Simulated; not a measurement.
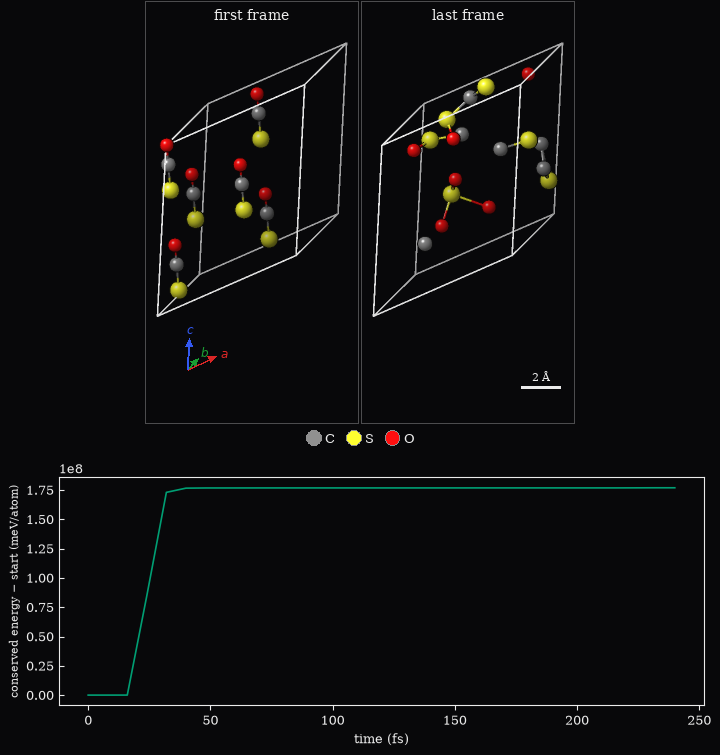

First-principles dynamics of an 18-atom cell of CSO (set up in R3m), 240 fs long. The picture is a ball-and-stick view of the reduced simulation cell, seen slightly off an axis. Lengths and directions refer to the drawn axes.

These are results of an electronic-structure code, DFT PBE+D3(BJ), scalar-relativistic, plane waves, PAW, not measurements. Run with plane-wave cutoff 420 eV; k-point mesh 2 × 2 × 1; Fermi-Dirac smearing 0.0388 eV; volume 1.01 times that of the reference cell; Nosé-Hoover thermostat (NVT); set temperature 450 K; time step 8 fs.

### Is this trajectory numerically sound?

The conserved quantity moves between 0 and 1.8e+08 meV per atom from its start, in jumps that begin near 16 fs. The integration has failed. The time step of 8 fs is long for the fastest vibrations here (lightest element carbon). The temperature peaks at 56688 K, at 224 fs, and is 878 K at the end.

Cost: the PBE+D3(BJ) dynamics run behind this (18 atoms in its input) took 2.2 min on 4 threads of Intel Xeon Platinum 8488C (Sapphire Rapids), with a peak memory of 0.76 GiB. The host was shared, and the program was a development build.
